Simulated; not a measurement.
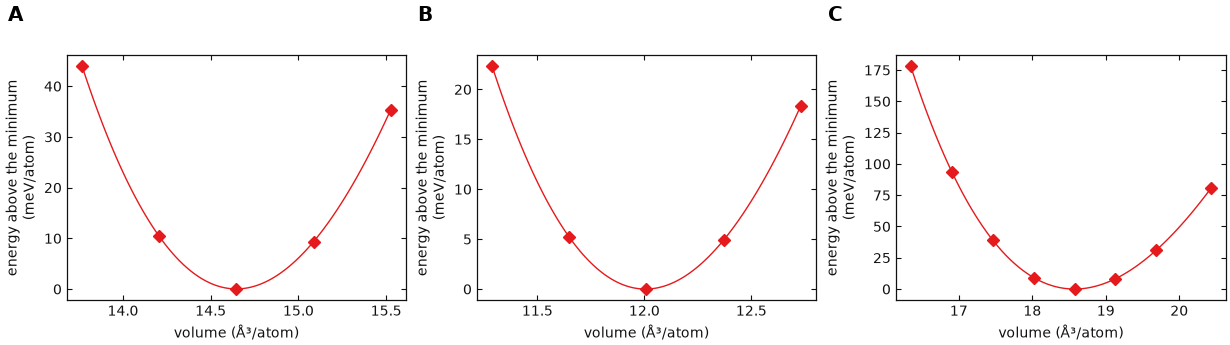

Each panel shows the energy above the minimum against volume for one of these solids: HfPRu, P-62m (No. 189); SrIr₂, Fd-3m (No. 227); Ti₃C₂, P6_3/mmc (No. 194).

Method: third-order Birch-Murnaghan fit to density functional energies at scaled volumes of the given relaxed cell, shape and atoms relaxed at each volume; energies count from the fitted minimum; plane waves with PAW datasets, Γ-centred k mesh. Level: PBEsol, no spin polarisation.

> Which panel belongs to which solid?

A is HfPRu (energy above the minimum from 0.0 meV/atom to 43.9 meV/atom, V0 14.65 Å³/atom, B0 238 GPa); B is Ti₃C₂ (energy above the minimum from 0.0 meV/atom to 22.3 meV/atom, V0 12 Å³/atom, B0 149 GPa); C is SrIr₂ (energy above the minimum from 0.0 meV/atom to 177.9 meV/atom, V0 18.57 Å³/atom, B0 167 GPa).

Run times: 18 of the runs behind this (inputs of 6 to 10 atoms) took 5.4 s to 2.8 min of wall time each (median 55 s), on 2 threads of various AMD EPYC and Arm Neoverse processors. The hosts were shared with other jobs. The program was a development build.
